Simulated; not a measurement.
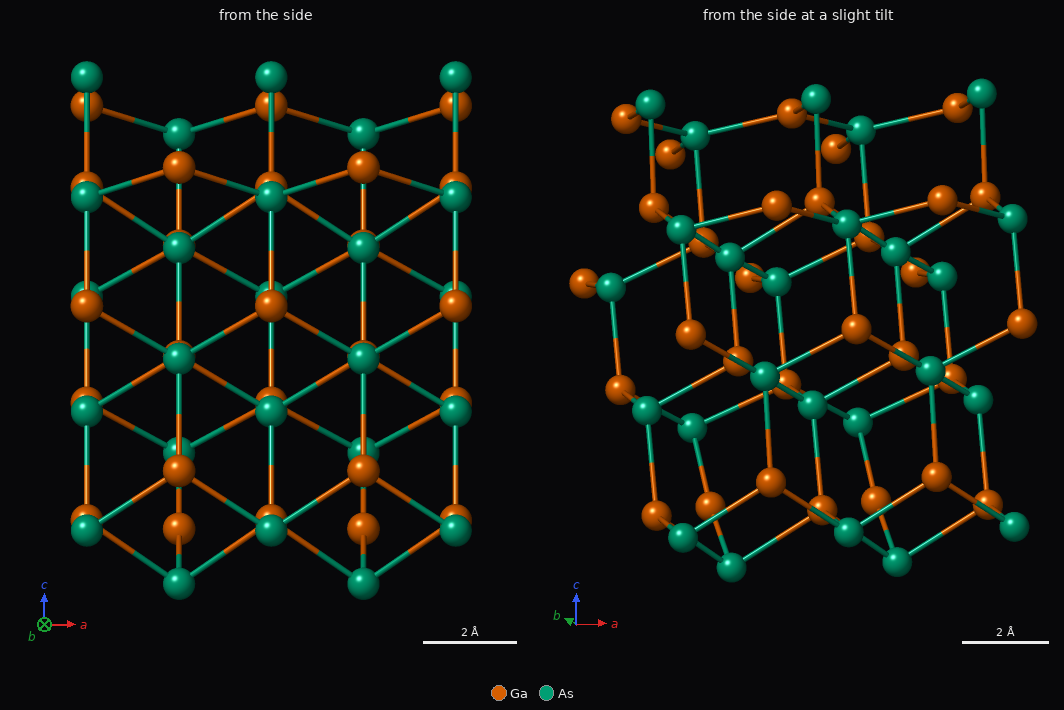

A ball-and-stick picture of a periodic slab, seen from the side and from the side at a slight tilt. The surface normal points up in side views; the vacuum is left out. 2×1 cells are drawn in the plane, with atoms at the edges repeated.

The cell holds 10 Ga, 10 As. The slab was cut from bulk GaAs (F-43m).

Question: Which elements lie outermost on each side?

Answer: The top face ends in As, the bottom face in As.

Question: How far apart are the outermost atoms along the normal?

Answer: About 11 Å from the lowest to the highest atom.

Question: Which lattice plane is parallel to the surface?

Answer: (2 1 1).

Method: DFT PBEsol, scalar-relativistic, plane waves, PAW; a 420 eV plane-wave basis, a 9×4×1 grid in reciprocal space, Gaussian smearing of 0.05 eV, no spin polarisation.

Question: Give the work function of each face.

Answer: 3.94 eV at the top and 4.40 eV at the bottom.

Source of the structure: a structure based on an entry of the Crystallography Open Database, from which, or from its relaxed cell, a slab was cut. The atoms were relaxed in a fixed cell with DFT PBEsol, scalar-relativistic, plane waves, PAW.

The PBEsol relaxation behind this (20 atoms in its input) needed 30 min on 4 threads of AMD EPYC 7R43 (Zen 3), with a peak memory of 4.2 GiB. Launch command: `dft run input.yaml --threads 4 --pin off --max-ram 10240MiB --backend cpu --events-out ev --progress --plain --runs-dir out`. The host was shared with other jobs. The program was a development build.
